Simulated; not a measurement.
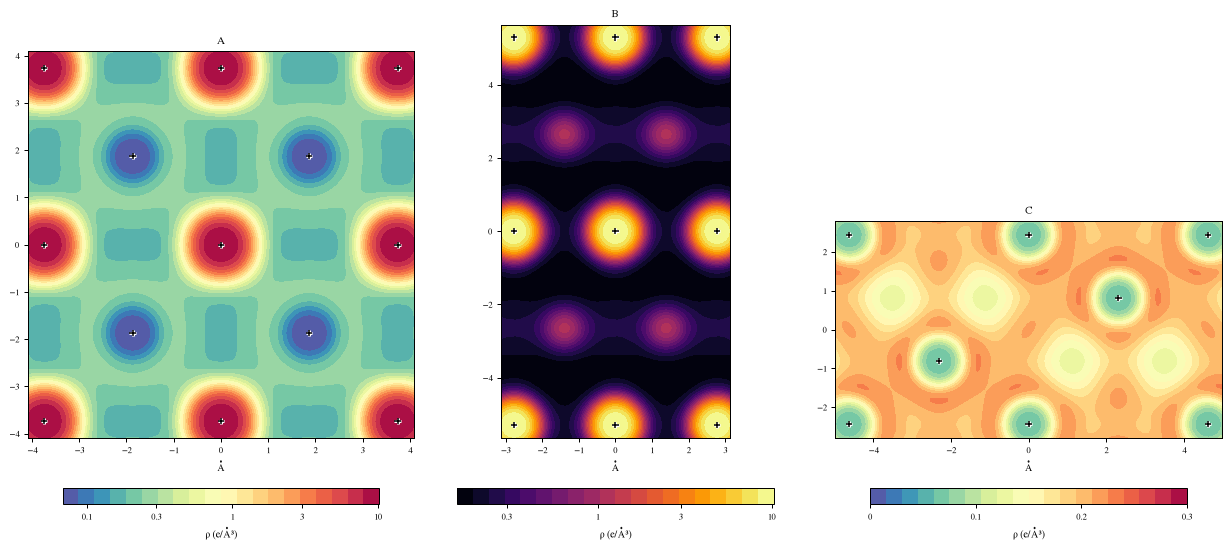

The valence electron density of 3 systems, each on a plane through atoms (crosses mark nuclei in the plane).

All numbers below come from an electronic-structure code, DFT PBEsol, scalar-relativistic, plane waves, PAW.

System 1: Al, the (110) plane of the conventional cell. Space group P6₃/mmc; a cell that goes back to a database of computed crystals (as listed there, or changed since), not necessarily the ambient phase.

```
Al
1.0
     2.81530    0.00000    0.00000
    -1.40765    2.43812    0.00000
     0.00000    0.00000    9.24628
Al
4
Cartesian
  0.0000 0.0000 0.0000
  0.0000 1.6254 2.3116
  0.0000 0.0000 4.6231
  1.4077 0.8127 6.9347
```

System 2: TiAl₃, the (001) plane of the conventional cell. Space group I4/mmm; a structure from a database of computed crystals, not necessarily the ambient phase; changed on purpose from its base cell (equal strain along all axes, cell held, atoms relaxed: -2.0 %); computed pressure about 8 GPa in this cell; computed without spin polarisation.

System 3: Ti, the (100) plane of the conventional cell. Space group P6₃/mmc; computed pressure about −6 GPa in this cell; computed without spin polarisation.

```xyz
2
Lattice="2.7761 0.0000 0.0000 -1.3880 2.4041 0.0000 0.0000 0.0000 5.2916" Properties=species:S:1:pos:R:3 pbc="T T T"
Ti    0.0000    1.6028    1.3229
Ti    1.3880    0.8014    3.9687
```

Question: Which map belongs to which system?

Answer: Panel A is system 2, TiAl₃: the plane holds Ti and Al. Ti–Al (2.64 Å): ρ is about 0.25 e/Å³ halfway. Panel B is system 3, Ti: the plane holds Ti. Ti–Ti (2.78 Å): the density is about 0.22 e/Å³ at the midpoint. Panel C is system 1, Al: the plane holds Al. Al–Al (2.83 Å): ρ at the midpoint is about 0.21 e/Å³.

Time and hardware: 3 timed runs behind this (inputs of 2 to 8 atoms) took 10 to 25 s of wall time each, on one thread of Intel Xeon Platinum 8488C (Sapphire Rapids). Launch command: `dft run input.yaml --threads 1 --pin off --max-ram 2560MiB --backend cpu --events-out ev --progress --plain --runs-dir out`. The hosts were shared with other jobs. The program was a development build.
